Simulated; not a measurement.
System: Zr.

Computed with an electronic-structure code: structures of one element relaxed from several starts, energies per atom over the lowest found; plane waves with PAW datasets, scalar-relativistic, 0 K, zero pressure, differences under 4 meV/atom not resolved, mostly without spin and no moment found where it was tried; k meshes differ from cell to cell, which blurs steps of a few meV. Level: PBEsol.

wave cutoff 420 eV.

The lowest cell of each common structure type is shown, the nine lowest types at most, among those that were run; symmetric cells are held by their symmetry and may be saddle points.

What does the calculation give for the energies of relaxed structures above the lowest found? The cases: A15; fcc; beta-tin; simple hexagonal; bcc; 9R (Sm type); dhcp; hcp; omega.

The lowest is omega; among the types shown, next comes hcp, from 8.7 meV/atom up. In rising order: omega (0.0); hcp (8.7); 9R (Sm type) (33.7); fcc (40.3); dhcp (55.0); bcc (74.0); A15 (125.0); simple hexagonal (361.8); beta-tin (480.6), in meV/atom.

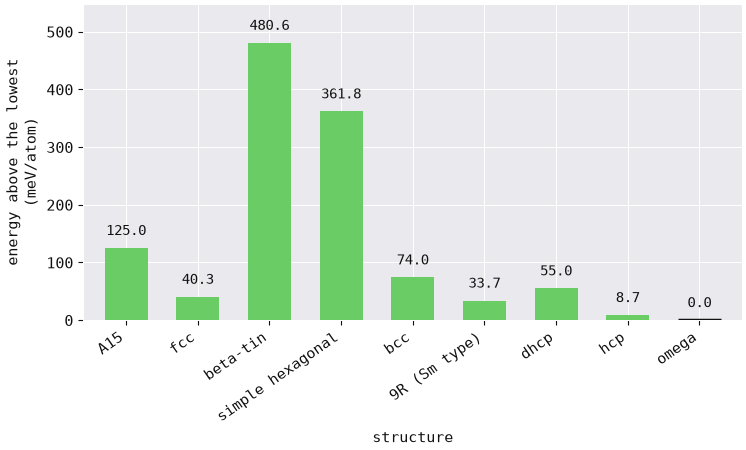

Note: the lowest cell of this level need not be the phase observed; 2 cells of other types, from 20 meV/atom up, lie in this range and aren't shown.

Run times: 15 timed runs behind this (PBEsol cell relaxation) took 20 s to 12 min of wall time each (median 66 s), on one thread (processor not recorded). The program was a development build.
